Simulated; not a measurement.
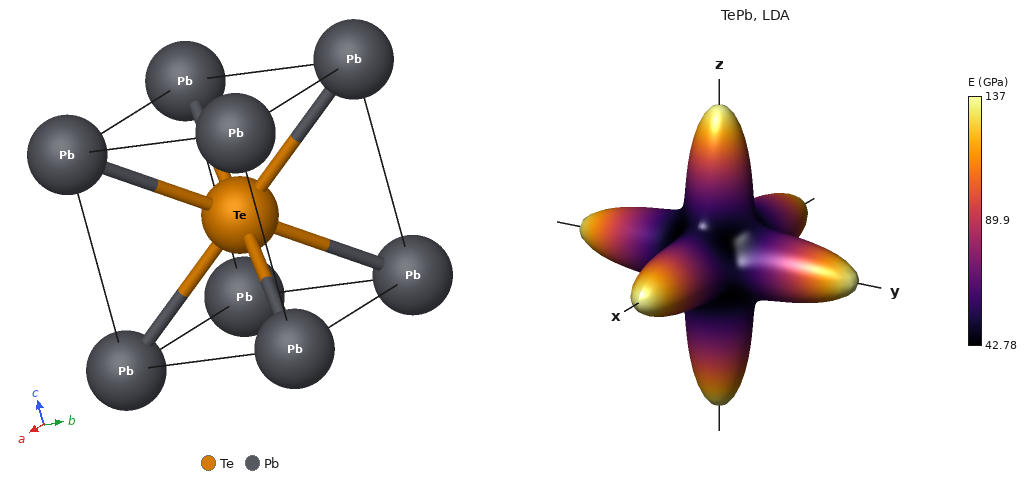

How it was computed, with an electronic-structure code: elastic stress-strain coefficients at zero temperature from small strains of the given cell, Voigt order xx yy zz yz xz xy, Cartesian axes of the cell vectors; plane waves with PAW datasets, Γ-centred k mesh. Level: LDA, no spin polarisation.

wave cutoff 420 eV; k mesh 10×10×10; occupations fixed; ions relaxed; strain amplitude 0.002.

The given structure:
```
CELL_PARAMETERS angstrom
0.00000 3.18993 3.18993
3.18993 0.00000 3.18993
3.18993 3.18993 0.00000
ATOMIC_POSITIONS crystal
Te 0.50000 0.50000 0.50000
Pb 0.00000 0.00000 0.00000
```

Figure. Young's modulus as a surface whose radius and colour give its value in each direction for TePb, space group Fm-3m (No. 225). The cell is drawn beside the plot.

Over all directions E runs from 43 to 137 GPa, a ratio of 3.2, a strong anisotropy. E is 137 GPa along x, y and z alike, and 43 GPa along the body diagonal x + y + z. The Hill averages are K = 49 GPa and G = 29 GPa, Poisson's ratio 0.25; K/G = 1.66.

Note: a crossing between the sampled k points may be missed.

Input of the run:
```
crystal:
  lattice:
    - [0.0, 3.1899254632, 3.1899254632]
    - [3.1899254632, 0.0, 3.1899254632]
    - [3.1899254632, 3.1899254632, 0.0]
  atoms:
    - { symbol: Te, position: [0.5, 0.5, 0.5] }
    - { symbol: Pb, position: [0.0, 0.0, 0.0] }
basis:
  ecutwfc: 420
kpoints:
  mp_grid: { grid: [10, 10, 10] }
hamiltonian:
  xc: lda
scf:
  occupations: { method: fixed }
output:
  forces: true
  stress: true
  eigenvalues: true
elastic:
  mode: relaxed_ion
  stencil: two_point
```

Command:
```bash
dft run input.yaml --threads 1 --pin off --max-ram 3072MiB --backend cpu --events-out ev --progress --plain --runs-dir out
```

The LDA elastic-constant run behind this (2 atoms in its input) took 37 s of wall time on one thread of Intel Xeon Platinum 8488C (Sapphire Rapids), with a peak memory of 0.5 GiB. The host was shared with other jobs. The program was a development build.
